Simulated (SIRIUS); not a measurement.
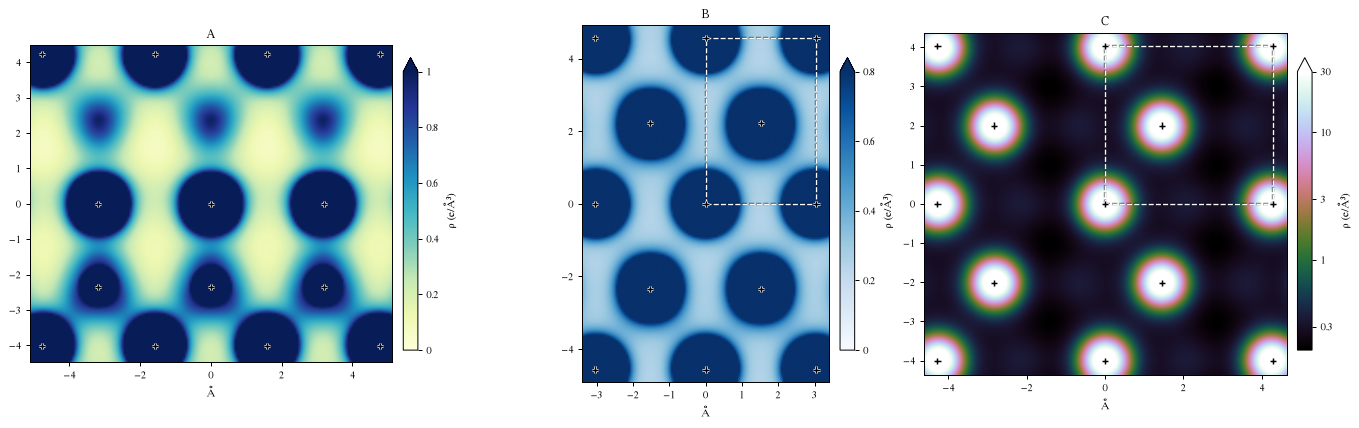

The electron density of 3 systems, each on a plane through atoms (crosses mark nuclei in the plane).

All numbers below come from Kohn-Sham DFT of a periodic cell, PBEsol, all-electron FP-LAPW in SIRIUS 7.12.0.

System 1: PRu, the (101̄) plane of the conventional cell. Space group Pnma; a cell that goes back to a database of computed crystals (as listed there, or changed since), not necessarily the ambient phase.

```
Ru P
1.0
     5.53339    0.00000    0.00000
     0.00000    3.18493    0.00000
     0.00000    0.00000    6.13126
Ru P
4 4
Direct
  0.01394 0.75000 0.20712
  0.98606 0.25000 0.79288
  0.51394 0.75000 0.29288
  0.48606 0.25000 0.70712
  0.81029 0.75000 0.56586
  0.18971 0.25000 0.43414
  0.31029 0.75000 0.93414
  0.68971 0.25000 0.06586
```

System 2: Co, the (010) plane of the conventional cell. Space group C2/m; a cell that goes back to a database of computed crystals (as listed there, or changed since), not necessarily the ambient phase; spin-polarised.

System 3: TaRu, the (101) plane of the conventional cell. Space group Pm; not relaxed (largest force 0.3 eV/Å).

Which map belongs to which system?

Answer. Panel A is system 1, PRu: the plane holds Ru and P. P–Ru (2.33 Å): the density is about 0.68 e/Å³ at the midpoint. Panel B is system 3, TaRu: the plane holds Ta and Ru. Ta–Ru (2.69 Å): the density is about 0.4 e/Å³ at the midpoint. Panel C is system 2, Co: the plane holds Co. Co–Co (2.47 Å): ρ at the midpoint is about 0.35 e/Å³.

Timing: 3 timed runs behind this (PBEsol single point; inputs of 2 to 8 atoms) needed 4.3 to 17 min of wall time each, on one thread of various AMD EPYC, Arm Neoverse and Intel Xeon processors. The hosts were shared with other jobs.
